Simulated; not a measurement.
Structure data:

Space group P6_3mc (No. 186). a = 3.315 Å, b = 3.315 Å, c = 5.118 Å, α = 90.00°, β = 90.00°, γ = 120.00°
```tsv
atom	site	symmetry	x	y	z
Mg	2b	3m.	0.3333	0.6667	0.0062
O	2b	3m.	0.3333	0.6667	0.3984
```

> Say what kind of structure these coordinates give.

The stoichiometry is MgO. The atoms follow space group P6_3mc (No. 186); the Bravais lattice is primitive hexagonal. It belongs to the family called wurtzite. Atoms per cell: 4 (2 Mg, 2 O). Each Mg is bonded to four O in a tetrahedral arrangement at 1.99 to 2.01 Å. Around each O lie four Mg in a tetrahedral arrangement at 1.99 to 2.01 Å. The bonds build a three-dimensional framework.

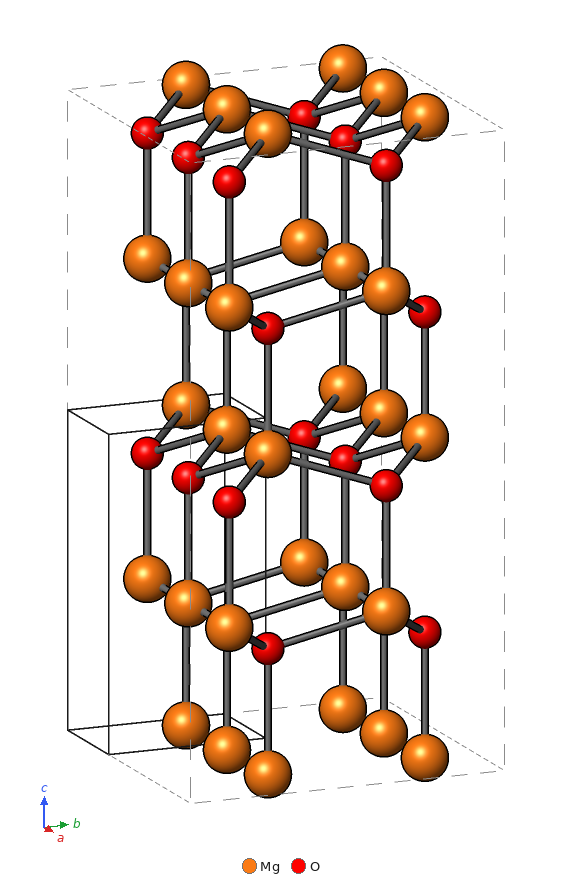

The crystal in a ball-and-stick representation, seen slightly off an axis. The structure is repeated 3×2×2 times; solid lines mark one conventional unit cell.

It goes back to a structure listed in the Materials Project. The geometry was optimised with DFT PBE, scalar-relativistic, plane waves, PAW.

Run time: a run of the PBE cell relaxation behind this (4 atoms in its input) took 15 s of wall time on 4 threads of Intel Xeon Platinum 8259CL (Skylake/Cascade Lake), with a peak memory of 0.47 GiB. The host was shared with other jobs. The program was a development build.
